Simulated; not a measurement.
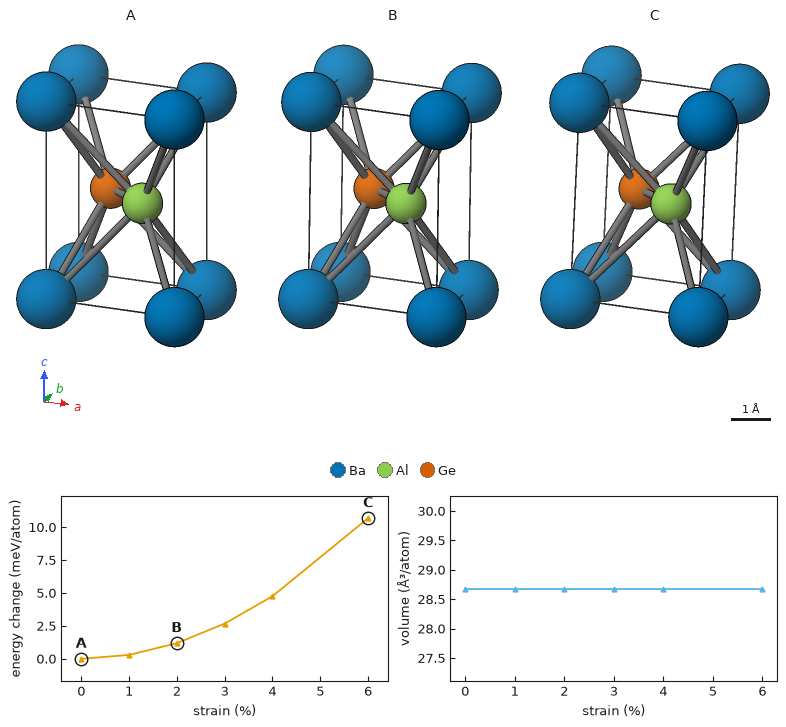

Members of a series of calculations on a crystal of BaAlGe (set up in P-6m2), marked on the first curve. The picture is a ball-and-stick view of the cell of the calculation, seen slightly off an axis.

The calculation used an electronic-structure code, DFT PBE, scalar-relativistic, plane waves, PAW. (plane-wave cutoff 420 eV; k-point mesh 12 × 12 × 8; occupations gaussian; smearing width 0.1 eV; no spin polarisation)

**Which kind of strain is it, and how does the structure respond?**

Shear of c along a, cell held, atoms relaxed. A (strain 0.0 %): energy change 0.0 meV/atom, volume 28.68 Å³ per atom. B (strain 2.0 %): energy change 1.2 meV/atom, volume 28.68 Å³ per atom. C (strain 6.0 %): energy change 10.7 meV/atom, volume 28.68 Å³ per atom. The rest compares A with C. The drawn cell changes at constant volume: a = b unchanged at 4.382 Å, c 5.174 → 5.183 Å (+0.2 %), α 90.0° → 91.7°, β 90.0° → 86.6°. Among the bonded contacts that change: Al–Ba 3.618 → 3.527 to 3.715 Å, Ba–Ge 3.618 → 3.526 to 3.714 Å.

Wall-clock times with 3 atoms in the input, where recorded: PBE single point, 15 s; PBE relaxation (5 runs), 2 to 2.2 min each. They ran on one thread (processor not recorded). Each time covers all that its run computed. The program was a development build.
